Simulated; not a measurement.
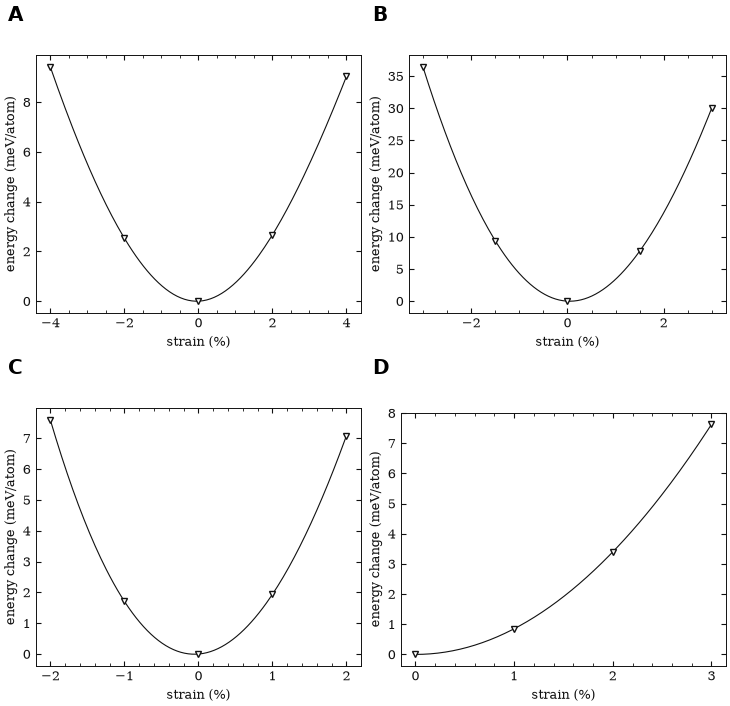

Each panel shows the energy change against strain for one of these solids: Rh, Fm-3m (No. 225), 13.7 Å³/atom, strain kind uniaxial a; Ru, P6_3/mmc (No. 194), 13.5 Å³/atom, strain kind shear ca; TaRu, P4/mmm (No. 123), 15.7 Å³/atom, strain kind biaxial ab; Ti, Fm-3m (No. 225), 17.4 Å³/atom, strain kind uniaxial a.

How it was computed, with an electronic-structure code: energy, stress and cell of a relaxed crystal along a series of strains, atoms and what the cell freedom names relaxed within the symmetry; stress is positive in compression; plane waves with PAW datasets, Γ-centred k mesh; energies extrapolated to zero smearing. Level: r2SCAN, no spin polarisation.

Which panel belongs to which solid?

Answer. A is Ti (energy change from 0.00 meV/atom to 9.41 meV/atom); B is TaRu (energy change from 0.00 meV/atom to 36.41 meV/atom); C is Rh (energy change from 0.00 meV/atom to 7.59 meV/atom); D is Ru (energy change from 0.00 meV/atom to 7.63 meV/atom).

For Rh, limits of the calculation: given cell holds a small stress on this mesh.

For Ru, limits of the calculation: given cell holds a small stress on this mesh.

For TaRu, limits of the calculation: given cell holds a small stress on this mesh.

Wall times with 2 atoms in the input: r2SCAN single point (4 runs), 11 to 42 s each; r2SCAN relaxation (3 runs), 7.2 to 7.8 min each; r2SCAN cell relaxation (12 runs), 6.1 to 9.4 min each. They ran on one thread of various AMD EPYC, Arm Neoverse and Intel Xeon processors. Each time covers all that its run computed. The hosts were shared with other jobs. The program was a development build.
